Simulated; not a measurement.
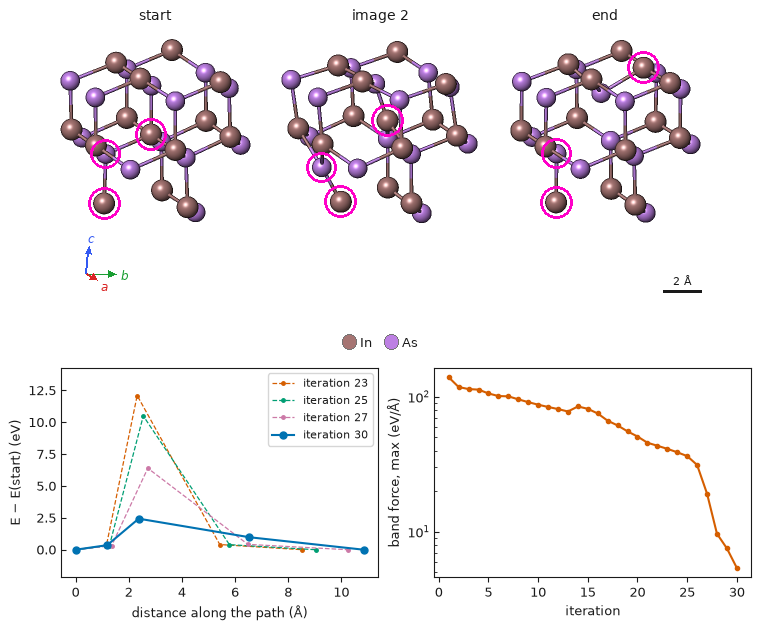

A search for the minimum-energy path of a defect cell of composition In₁₁As₁₂ (23 atoms in the cell) by the nudged elastic band. Images are numbered from 0 (start) to 4 (end). The plot follows the band through its iterations. The picture is a ball-and-stick view of the atoms within 5.7 Å of the middle of the path, seen slightly off an axis. The atoms that move most are ringed. Bonds to atoms that aren't drawn are left out.

These are results of DFT PBE, scalar-relativistic, plane waves, PAW, not measurements. Run with plane-wave cutoff 420 eV; k-point mesh 2 × 2 × 2; Gaussian smearing 0.05 eV; 3 movable images; climbing image.

### How did the profile develop, and is the result final?

The result isn't final. The band hadn't converged when the run stopped after 30 iterations. The largest component of the band force went from 140 to 5.4 eV/Å. The barrier read from it is provisional: over the last two iterations the highest image moved from 4.11 eV to 2.43 eV. The first iteration put the highest image at 37.42 eV. The barrier is about 2.43 eV in both directions, with image 2 at the top; the ends have the same energy.

Cost: 28 min on 8 threads of Arm Neoverse V1, with other jobs on the host, peak memory 6.9 GiB.
